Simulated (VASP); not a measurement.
## Optical-spectrum calculation of CaF2 (part 1 of 3)

The run: optical-spectrum calculation of CaF2 (Fm-3m, 3 atoms in the cell). Method and program: Kohn-Sham DFT of a periodic cell, PBE, VASP PAW PBE potentials, recommended, no spin polarisation (VASP 6.6.1).

The structure derives from an entry of the Crystallography Open Database.

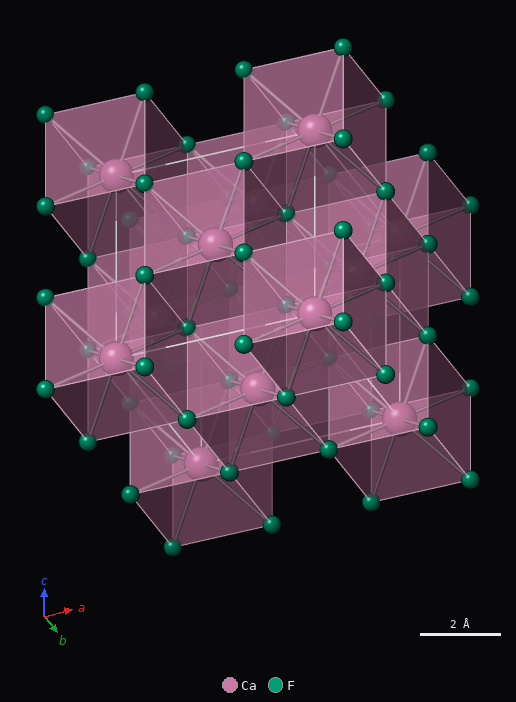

The structure as given in the input (polyhedral view of the cell 4 times as large as that of the calculation, set on its symmetry axes, seen at an oblique angle; polyhedra are completed across the faces of the cell).

**Results in brief**

```csv
quantity,value
outcome,converged
space group (tolerance 0.01 Å),Fm-3m (225)
electrons treated,24
free energy,−17.3094 eV
Fermi energy of the self-consistent step,−0.729 eV
gap on the k-point mesh,7.40 eV
pressure,4.40 GPa
largest force (length of the vector),under 0.001 eV/Å
hardware,"2 threads of Intel Xeon (Sapphire Rapids), 64 GiB of memory available, shared host"
wall time,27 s (CPU time 53 s)
peak memory,0.21 GiB
```

**INCAR**
```
SYSTEM = CaF2
PREC     = Accurate       ! precision mode
ENCUT    = 520            ! plane-wave cutoff, eV
EDIFF    = 1E-7           ! SCF threshold, eV
ISMEAR   = 0              ! smearing method
SIGMA    = 0.03           ! smearing width, eV
LREAL    = .False.        ! projectors in reciprocal space
LASPH    = .True.         ! aspherical terms in the spheres
NELM     = 80             ! most SCF steps
ALGO     = Fast           ! electronic algorithm
ISIF     = 2              ! what is computed and relaxed
LWAVE    = .False.        ! write WAVECAR
LCHARG   = .False.        ! write CHGCAR
GGA      = PE             ! functional
LOPTICS  = .True.         ! frequency-dependent dielectric function
NBANDS   = 60             ! bands
NEDOS    = 2000           ! points of the DOS
CSHIFT   = 0.1          
KPAR     = 2
```

**KPOINTS**
```
Automatic mesh
0
Gamma
  8 8 8
  0 0 0
```

**POSCAR**
```
CaF2                                    
1.0
    0.0000000000      2.7123156406      2.7123156406
    2.7123156406      0.0000000000      2.7123156406
    2.7123156406      2.7123156406      0.0000000000
  Ca              F             
     1     2
Direct
     0.0000000000000000    0.0000000000000000    0.0000000000000000
     0.2500000000000000    0.2500000000000000    0.2500000000000000
     0.7500000000000000    0.7500000000000000    0.7500000000000000
```

Command:
```bash
cat potpaw_PBE.64/Ca_sv/POTCAR potpaw_PBE.64/F/POTCAR > POTCAR
mpirun -np 2 vasp_std > vasp.out
```

**OSZICAR**
```
N       E                     dE             d eps       ncg     rms          rms(c)
DAV:   1     0.231236173706E+03    0.23124E+03   -0.95507E+03  3488   0.408E+02
DAV:   2    -0.590755312749E+01   -0.23714E+03   -0.21956E+03  3856   0.167E+02
DAV:   3    -0.185494626139E+02   -0.12642E+02   -0.12474E+02  4224   0.370E+01
DAV:   4    -0.186105380678E+02   -0.61075E-01   -0.61053E-01  4004   0.264E+00
DAV:   5    -0.186106407242E+02   -0.10266E-03   -0.10265E-03  3976   0.108E-01    0.799E+00
RMM:   6    -0.172949105275E+02    0.13157E+01   -0.66873E-01  3846   0.229E+00    0.285E+00
RMM:   7    -0.172887039417E+02    0.62066E-02   -0.13224E-02  4267   0.439E-01    0.176E+00
RMM:   8    -0.173093074249E+02   -0.20603E-01   -0.35178E-02  4450   0.715E-01    0.388E-01
RMM:   9    -0.173080755347E+02    0.12319E-02   -0.16118E-03  4407   0.133E-01    0.129E-01
RMM:  10    -0.173095034161E+02   -0.14279E-02   -0.45177E-04  4245   0.637E-02    0.117E-01
RMM:  11    -0.173093634361E+02    0.13998E-03   -0.15158E-04  4330   0.342E-02    0.958E-03
RMM:  12    -0.173093667341E+02   -0.32981E-05   -0.32709E-06  4522   0.675E-03    0.697E-03
RMM:  13    -0.173093693998E+02   -0.26657E-05   -0.26531E-06  4304   0.517E-03    0.216E-03
RMM:  14    -0.173093694584E+02   -0.58571E-07   -0.18987E-07  4487   0.164E-03
   1 F= -.17309369E+02 E0= -.17309369E+02  d E =-.164991E-11
 imaginary and real dielectric function
```

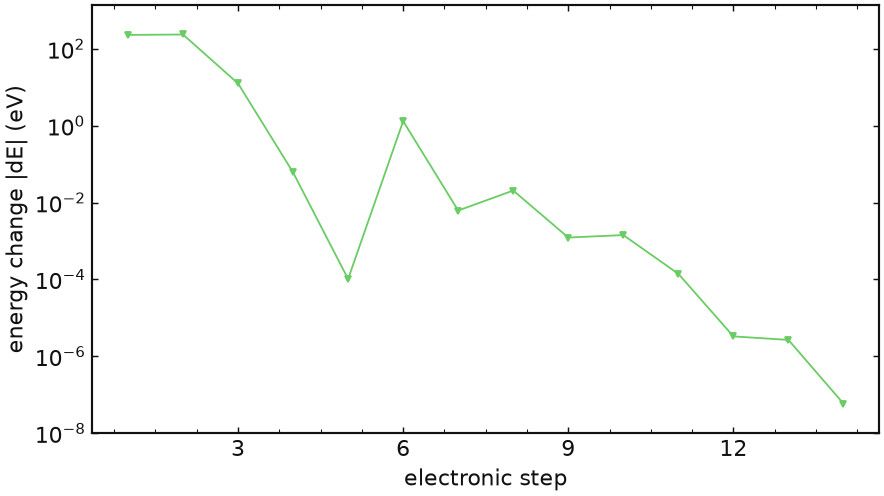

Convergence of the self-consistent field: energy change |dE| against the electronic step. It takes 14 electronic steps. The density is held fixed in the first few steps, and dE rises again when its update begins.

**Parts of OUTCAR**
```
SYSTEM = CaF2
   PREC = Accurate
   ENCUT = 520
   EDIFF = 1E-7
   ISMEAR = 0
   LREAL = .False.
   LASPH = .True.
   NELM = 80
   ISIF = 2
   GGA = PE

 ion  position               nearest neighbor table
   1  0.000  0.000  0.000-   3 2.35   3 2.35   3 2.35   2 2.35   3 2.35   2 2.35   2 2.35   2 2.35

   2  0.250  0.250  0.250-   1 2.35   1 2.35   1 2.35   1 2.35
   3  0.750  0.750  0.750-   1 2.35   1 2.35   1 2.35   1 2.35

  LATTYP: Found a face centered cubic cell.
 ALAT       =     5.4246312812

  Lattice vectors:

 A1 = (   0.0000000000,   2.7123156406,   2.7123156406)
 A2 = (   2.7123156406,   0.0000000000,   2.7123156406)
 A3 = (   2.7123156406,   2.7123156406,   0.0000000000)

Analysis of symmetry for initial positions (statically):
=====================================================================
 Subroutine PRICEL returns:
 Original cell was already a primitive cell.

 Routine SETGRP: Setting up the symmetry group for a
 face centered cubic supercell.

 Subroutine GETGRP returns: Found 48 space group operations
 (whereof 48 operations were pure point group operations)
 out of a pool of 48 trial point group operations.

The static configuration has the point symmetry O_h .

Analysis of symmetry for dynamics (positions and initial velocities):
=====================================================================
 Subroutine PRICEL returns:
 Original cell was already a primitive cell.

 Routine SETGRP: Setting up the symmetry group for a
 face centered cubic supercell.

 Subroutine GETGRP returns: Found 48 space group operations
 (whereof 48 operations were pure point group operations)
 out of a pool of 48 trial point group operations.

The dynamic configuration has the point symmetry O_h .

 Subroutine INISYM returns: Found 48 space group operations
 (whereof 48 operations are pure point group operations),
 and found     1 'primitive' translations

----------------------------------------------------------------------------------------

                                     Primitive cell

  volume of cell :      39.9071

  direct lattice vectors                    reciprocal lattice vectors
     0.000000000  2.712315641  2.712315641    -0.184344326  0.184344326  0.184344326
     2.712315641  0.000000000  2.712315641     0.184344326 -0.184344326  0.184344326
     2.712315641  2.712315641  0.000000000     0.184344326  0.184344326 -0.184344326

  length of vectors
     3.835793564  3.835793564  3.835793564     0.319293740  0.319293740  0.319293740

  position of ions in fractional coordinates (direct lattice)
     0.000000000  0.000000000  0.000000000
     0.250000000  0.250000000  0.250000000
     0.750000000  0.750000000  0.750000000

  ion indices of the primitive-cell ions
   primitive index   ion index
                 1           1
                 2           2
                 3           3

----------------------------------------------------------------------------------------

 KPOINTS: Automatic mesh

Automatic generation of k-mesh.
 Grid dimensions read from file:
 generate k-points for:    8    8    8

 Generating k-lattice:

  Cartesian coordinates                     Fractional coordinates (reciprocal lattice)
    -0.023043041  0.023043041  0.023043041     0.125000000  0.000000000  0.000000000
     0.023043041 -0.023043041  0.023043041     0.000000000  0.125000000  0.000000000
     0.023043041  0.023043041 -0.023043041     0.000000000  0.000000000  0.125000000

  Length of vectors
     0.039911717  0.039911717  0.039911717

  Shift w.r.t. Gamma in fractional coordinates (k-lattice)
     0.000000000  0.000000000  0.000000000

 Subroutine IBZKPT returns following result:
 ===========================================

 Found     29 irreducible k-points:

 Following reciprocal coordinates:
            Coordinates               Weight
  0.000000  0.000000  0.000000      1.000000
  0.125000  0.000000  0.000000      8.000000
  0.250000  0.000000  0.000000      8.000000
  0.375000  0.000000  0.000000      8.000000
  0.500000  0.000000  0.000000      4.000000
  0.125000  0.125000  0.000000      6.000000
  0.250000  0.125000  0.000000     24.000000
  0.375000  0.125000  0.000000     24.000000
  0.500000  0.125000  0.000000     24.000000
 -0.375000  0.125000  0.000000     24.000000
 -0.250000  0.125000  0.000000     24.000000
 -0.125000  0.125000  0.000000     12.000000
  0.250000  0.250000  0.000000      6.000000
  0.375000  0.250000  0.000000     24.000000
  0.500000  0.250000  0.000000     24.000000
 -0.375000  0.250000  0.000000     24.000000
 -0.250000  0.250000  0.000000     12.000000
  0.375000  0.375000  0.000000      6.000000
  0.500000  0.375000  0.000000     24.000000
 -0.375000  0.375000  0.000000     12.000000
  0.500000  0.500000  0.000000      3.000000
  0.375000  0.250000  0.125000     24.000000
  0.500000  0.250000  0.125000     48.000000
 -0.375000  0.250000  0.125000     24.000000
 [... further k-points ...]
   k-points           NKPTS =     29   k-points in BZ     NKDIM =     29   number of bands    NBANDS=     60
   number of dos      NEDOS =   2000   number of ions     NIONS =      3
   total plane-waves  NPLWV =  27000
   dimension x,y,z NGX =    30 NGY =   30 NGZ =   30
   dimension x,y,z NGXF=    60 NGYF=   60 NGZF=   60
   ions per type =               1   2
   NGX,Y,Z   is equivalent  to a cutoff of  13.00, 13.00, 13.00 a.u.
   NGXF,Y,Z  is equivalent  to a cutoff of  26.00, 26.00, 26.00 a.u.
 SYSTEM =  CaF2
   PREC   = accura    normal or accurate (medium, high low for compatibility)
   ISTART =      0    job   : 0-new  1-cont  2-samecut
   ICHARG =      2    charge: 1-file 2-atom 10-const
   ISPIN  =      1    spin polarized calculation?
   LNONCOLLINEAR =      F non collinear calculations
   LSORBIT =      F    spin-orbit coupling
   LASPH  =      T    aspherical Exc in radial PAW
   ENCUT  =  520.0 eV  38.22 Ry    6.18 a.u.   7.13  7.13  7.13*2*pi/ulx,y,z
   NELM   =     80;   NELMIN=  2; NELMDL= -5     # of ELM steps
   EDIFF  = 0.1E-06   stopping-criterion for ELM
   LREAL  =      F    real-space projection
   EDIFFG = 0.1E-05   stopping-criterion for IOM
   NSW    =      0    number of steps for IOM
   IBRION =     -1    ionic relax: 0-MD 1-quasi-New 2-CG
   NFREE  =      0    steps in history (QN), initial steepest desc. (CG)
   ISIF   =      2    stress and relaxation
   ISYM   =      2    0-nonsym 1-usesym 2-fastsym
   POTIM  = 0.5000    time-step for ionic-motion
   TEBEG  =    0.0;   TEEND  =   0.0 temperature during run
   PSTRESS=    0.0 pullay stress
   NELECT =      24.0000    total number of electrons
   NUPDOWN=      -1.0000    fix difference up-down
   EMIN   =  10.00;   EMAX   =-10.00  energy-range for DOS
   EFERMI =   0.00;   METHOD = LEGACY
   ISMEAR =     0;   SIGMA  =   0.03  broadening in eV -4-tet -1-fermi 0-gaus
   EFERMI_NEDOS =   21; number of points for ismear=-14 and -15
   IALGO  =     68    algorithm
   IMIX   =      4    mixing-type and parameters
     AMIX     =   0.40;   BMIX     =  1.00
     AMIX_MAG =   1.60;   BMIX_MAG =  1.00
  volume/ion in A,a.u.               =      13.30        89.77
  Fermi-wavevector in a.u.,A,eV,Ry     =   1.381852  2.611323 25.980546  1.909516
  Thomas-Fermi vector in A             =   2.506598
   LORBIT       =      0    0 simple, 1 ext, 2 COOP (PROOUT), +10 PAW based schemes
   GGA     = PE    functional components
   LHFCALC =     F    Hartree Fock is set to
   AEXX    =    0.0000 exact exchange contribution
   IVDW    =     0    specifies the selected vdW correction
   LEPSILON=     F    determine dielectric tensor
   LRPA    =     F    only Hartree local field effects (RPA)
 non-spin polarized calculation
 RMM-DIIS sequential band-by-band and
 Gauss-broadening in eV      SIGMA  =   0.03
  energy-cutoff  :      520.00
  volume of cell :       39.91
 maximum number of plane-waves:      1090
 NGX is ok and might be reduce to    30
   NGX = 15   NGY = 15   NGZ = 15

 number of electron      23.9999982 magnetization

 Free energy of the ion-electron system (eV)
  ---------------------------------------------------
  ext. energy  EPLUGINS =         0.00000000
  ---------------------------------------------------
  free energy    TOTEN  =       -17.30936946 eV

  energy without entropy =      -17.30936946  energy(sigma->0) =      -17.30936946

 E-fermi :  -0.7289     XC(G=0):  -9.7342     alpha+bet :-10.7308

 val. band max:       -0.8558580021   @ k =   0.5000   0.5000   0.0000
 cond. band min:       6.5446616433   @ k =   0.0000   0.0000   0.0000
 fundamental gap:      7.4005196454
 Fermi energy:        -0.7288914370

 k-point     1 :       0.0000    0.0000    0.0000
  band No.  band energies     occupation
      1     -36.7840      2.00000
      2     -20.8417      2.00000
      3     -20.0389      2.00000
      4     -17.7229      2.00000
      5     -17.7229      2.00000
      6     -17.7229      2.00000
      7      -3.0312      2.00000
      8      -3.0312      2.00000
      9      -3.0312      2.00000
     10      -1.1156      2.00000
     11      -1.1156      2.00000
     12      -1.1156      2.00000
     13       6.5447      0.00000
     14       8.3887      0.00000
     15       8.3887      0.00000
     16      10.5331      0.00000
     17      10.5331      0.00000
     18      10.5331      0.00000
     19      16.2630      0.00000
     20      16.2630      0.00000
     21      16.2630      0.00000
     22      22.1683      0.00000
     23      23.0430      0.00000
     24      23.0430      0.00000

 k-point     2 :       0.1250    0.0000    0.0000
  band No.  band energies     occupation
      1     -36.7785      2.00000
      2     -20.8832      2.00000
      3     -20.0799      2.00000
      4     -17.7297      2.00000
      5     -17.7297      2.00000
      6     -17.6522      2.00000
      7      -2.9585      2.00000
      8      -2.9585      2.00000
      9      -2.8972      2.00000
     10      -1.3005      2.00000
     11      -1.1890      2.00000
     12      -1.1890      2.00000
     13       6.9486      0.00000
     14       8.4235      0.00000
     15       8.4235      0.00000
     16      10.3792      0.00000
     17      10.4908      0.00000
     18      10.4908      0.00000
     19      15.5505      0.00000
     20      16.6041      0.00000
     21      16.6041      0.00000
     22      22.5522      0.00000
     23      22.5522      0.00000
     24      22.9668      0.00000

 k-point     3 :       0.2500    0.0000    0.0000
  band No.  band energies     occupation
      1     -36.7653      2.00000
      2     -20.9532      2.00000
      3     -20.2139      2.00000
      4     -17.7459      2.00000
      5     -17.7459      2.00000
      6     -17.4734      2.00000
      7      -2.7679      2.00000
      8      -2.7679      2.00000
      9      -2.5798      2.00000
     10      -1.6883      2.00000
     11      -1.3753      2.00000
     12      -1.3753      2.00000
     13       7.8557      0.00000
     14       8.5057      0.00000
     15       8.5057      0.00000
     16      10.1362      0.00000
     17      10.3890      0.00000
     18      10.3890      0.00000
     19      14.2772      0.00000
     20      17.5158      0.00000
     21      17.5158      0.00000
     22      21.6063      0.00000
     23      21.6063      0.00000
     24      22.6676      0.00000

 k-point     4 :       0.3750    0.0000    0.0000
  band No.  band energies     occupation
      1     -36.7520      2.00000
      2     -20.9790      2.00000
      3     -20.3925      2.00000
      4     -17.7619      2.00000
      5     -17.7619      2.00000
      6     -17.2880      2.00000
      7      -2.5390      2.00000
      8      -2.5390      2.00000
      9      -2.2756      2.00000
     10      -2.0139      2.00000
     11      -1.5917      2.00000
     12      -1.5917      2.00000
     13       8.5845      0.00000
     14       8.5845      0.00000
     15       8.6582      0.00000
     16      10.0740      0.00000
     17      10.2880      0.00000
     18      10.2880      0.00000
     19      13.3401      0.00000
     20      18.6384      0.00000
     21      18.6384      0.00000
     22      20.8248      0.00000
     23      20.8248      0.00000
     24      21.3475      0.00000

 k-point     5 :       0.5000    0.0000    0.0000
  band No.  band energies     occupation
      1     -36.7465      2.00000
      2     -20.9715      2.00000
      3     -20.4839      2.00000
      4     -17.7685      2.00000
      5     -17.7685      2.00000
      6     -17.2101      2.00000
      7      -2.4181      2.00000
      8      -2.4181      2.00000
      9      -2.1707      2.00000
     10      -2.1187      2.00000
     11      -1.7051      2.00000
     12      -1.7051      2.00000
     13       8.6159      0.00000
     14       8.6159      0.00000
     15       9.0221      0.00000
     16       9.9814      0.00000
     17      10.2467      0.00000
     18      10.2467      0.00000
     19      13.0998      0.00000
     20      19.2422      0.00000
     21      19.2422      0.00000
     22      20.4905      0.00000
     23      20.4905      0.00000
     24      20.7009      0.00000

 [... the levels of 18 k-points are left out ...]
```
